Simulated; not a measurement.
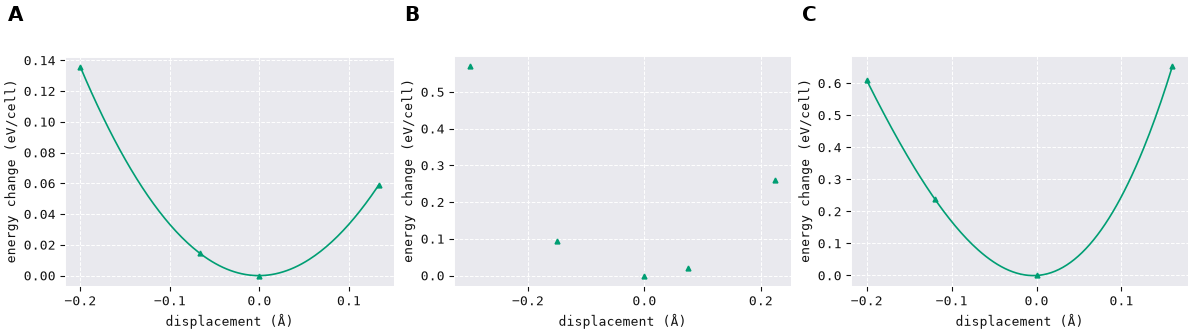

Each panel shows the energy change against displacement for one of these solids: AlNi₂, P-3m1 (No. 164), 11.2 Å³/atom, direction [0.0, 1.0, 0.0], moved atom 6; MoN₂, P4/mbm (No. 127), 8.4 Å³/atom, direction [0.70711, 0.70711, 0.0], moved atom 3; WC, Fm-3m (No. 225), 10.3 Å³/atom, direction [-1.0, 0.0, 0.0], moved atom 1.

Calculation: one atom of a crystal moved along a line, all else fixed, by plane-wave density functional theory with PAW datasets, free energies less that of the undisturbed cell, pressure positive in compression; scalar-relativistic. Level: PBEsol, no spin polarisation.

### Match the panels to the solids.

A is AlNi₂ (energy change from 0.0000 eV/cell to 0.1357 eV/cell); B is WC (energy change from 0.0000 eV/cell to 0.5706 eV/cell); C is MoN₂ (energy change from 0.0000 eV/cell to 0.6537 eV/cell).

For AlNi₂, limits of the calculation: no spin polarisation, a magnetic state may lie lower.

Cost: 13 of the runs behind this (PBEsol single point; inputs of 6 to 8 atoms) needed 23 to 99 s of wall time each (median 97 s), on one thread of Arm Neoverse V1 or Arm Neoverse V2. The hosts were shared, so the times are rough. The program was a development build.
